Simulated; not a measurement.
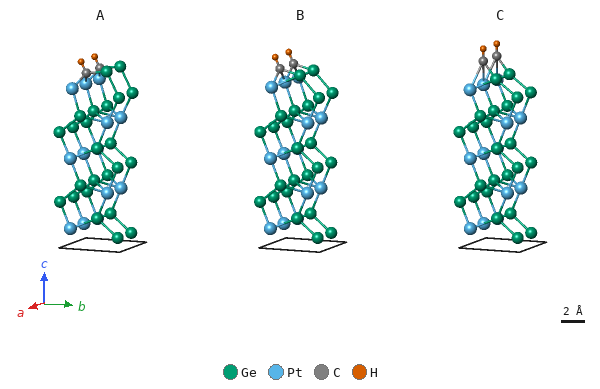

3 geometries from one constrained relaxation of a slab of composition Ge10HPt5C (cut from the Pnnm phase), in shuffled order. A ball-and-stick model of the 2 × 1 repeat of the cell, outlined in the plane, without the vacuum (origin shifted), seen slightly off an axis.

Case: CH put at a hollow Ge-Pt-Pt site. The slab is the (0 1 0) face of Ge2Pt with CH on it. 7 atoms are held fixed.

All numbers below come from DFT PBE, scalar-relativistic, plane waves, PAW. Settings: plane-wave cutoff 420 eV; k-point mesh 10 × 5 × 1; occupations gaussian; smearing width 0.1 eV; no spin polarisation; dipole correction; atoms relaxed in a fixed cell; force threshold 0.03 eV/Å; at most 70 steps.

Q: Put them in the order of the run, from the start to the converged end.

A: C, B, A. They are steps 0, 6, 16, at +1.765 eV per cell of the calculation, +0.268 eV per cell of the calculation relative to the last. The atom that moves furthest is a Ge atom (1.27 Å at 54° to the normal (+c side)). Largest moves by element: Ge 1.27 Å, H 1.19 Å, C 1.09 Å, Pt 0.23 Å. The lattice vectors keep their values. Some distances before and after: Ge–Pt 2.514 → 3.390 Å, C–Pt 2.876 → 2.058 Å, Ge–Pt 2.538 → 2.609 Å, Ge–Pt 2.474 → 2.515 Å. Near contacts open, among them: Ge–Pt (2.51 → 3.39 Å). Among the angles between lasting bonds that change: Ge–Ge–C 164.6° → 110.2°, Ge–C–H 141.5° → 110.0°, Pt–Ge–Ge 117.8° → 94.7°. The energy falls by 1.765 eV per cell of the calculation in 15 accepted moves (16 points after the start). Largest force component left free by the constraints: 1.5 eV/Å at the start, 0.014 eV/Å at the end. The line search rejected the trial step at point 15 of the run, counted from 0. The run took 15 min on 4 threads of Intel(R) Xeon(R) Platinum 8259CL CPU @ 2.50GHz (Skylake/Cascade Lake), on a shared host, peak memory 2.7 GiB.

Limits of the set-up: the periodic images lie only 3.0 Å apart, so the values are limited by the cell's size.
